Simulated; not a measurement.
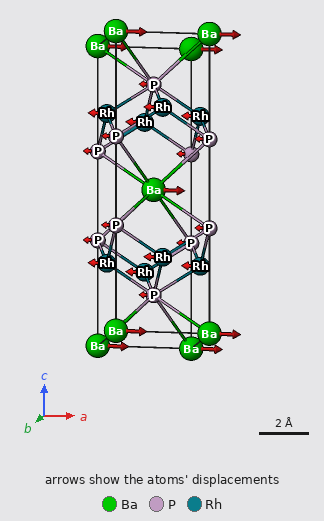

The lowest optical mode of a crystal of BaP₂Rh₂, space group I4/mmm (No. 139), at the zone centre. The red arrows give the relative displacements of the atoms. The picture is a ball-and-stick view of the conventional cell (2 times the calculation's cell), seen from a free direction. Lengths and directions refer to the drawn axes.

Computed with an electronic-structure code, DFT PBEsol, scalar-relativistic, plane waves, PAW. Set-up: plane-wave cutoff 420 eV; k-point mesh 12 × 12 × 12; occupations fermi dirac; smearing width 0.15 eV; no spin polarisation.

The frequencies depend somewhat on the k-mesh and the smearing.

Q: Is this crystal at a minimum with respect to the drawn distortion?

A: Yes: this softest mode has a real frequency, and so have all others here. That speaks for this wave vector alone: the rest of the zone isn't judged here. This is the E_u mode (doubly degenerate; one member of the set is drawn) at 81 cm⁻¹, the lowest optical level, infrared-active by symmetry. The Ba sublattice moves against the Rh and P sublattices, along a; the kinetic energy is shared as Ba 66 %, Rh 29 %, P 5 %. In this calculation the crystal has no gap, so free carriers would screen its infrared response.

The PBEsol phonon run behind this took 7.4 min of wall time on 2 threads of Intel Xeon Platinum 8488C (Sapphire Rapids), with a peak memory of 3.2 GiB. Launch command: `dft run input.yaml --threads 2 --pin off --max-ram 7168MiB --backend cpu --events-out ev --progress --plain --runs-dir out`. The host was shared, and the program was a development build.
